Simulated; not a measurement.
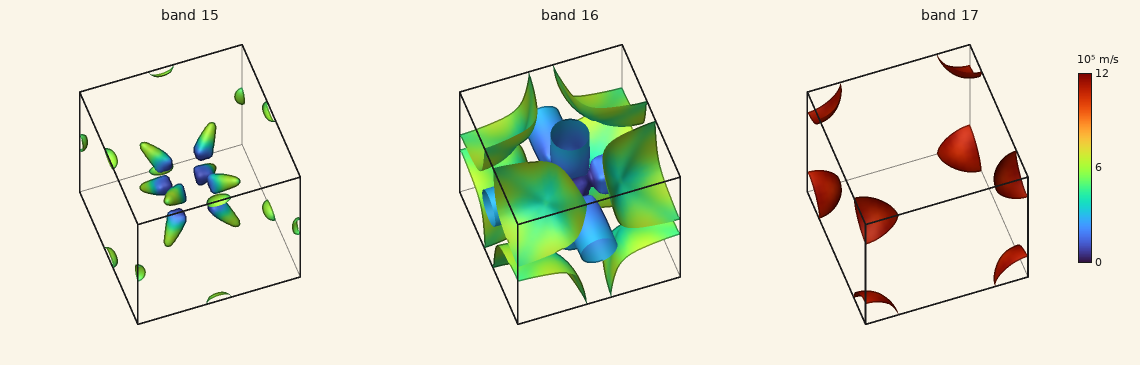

Fermi surface of LaHg (space group Pm-3m, No. 221), coloured by the Fermi speed.

All numbers here come from an electronic-structure code, DFT PBEsol, scalar-relativistic, plane waves, PAW; levels and slopes on a dense k mesh at the converged density. No spin polarisation. k mesh for the levels: 30×30×30. Cell and positions as given, without relaxation.

Q: How fast are the electrons on each sheet?

A: Band 15: 1.1 to 6.7 × 10⁵ m/s over most of the sheet, 3.1 × 10⁵ m/s on average over states. Band 16: 0.70 to 6.4 × 10⁵ m/s over most of the sheet, 2.8 × 10⁵ m/s on average over states. Band 17: 11 to 12 × 10⁵ m/s over most of the sheet, 11 × 10⁵ m/s on average over states.

Q: Which of these bands adds most to the density of states at the Fermi level?

A: Band 16, with 2.9 of 3.4 states/eV per cell.

Spin-orbit coupling is left out; with La and Hg it can split, shift or remove sheets.

Run time: the run behind this (2 atoms in its input) needed 32 s of wall time on one thread of Arm Neoverse V2, with a peak memory of 0.71 GiB. The host was shared, and the program was a development build.
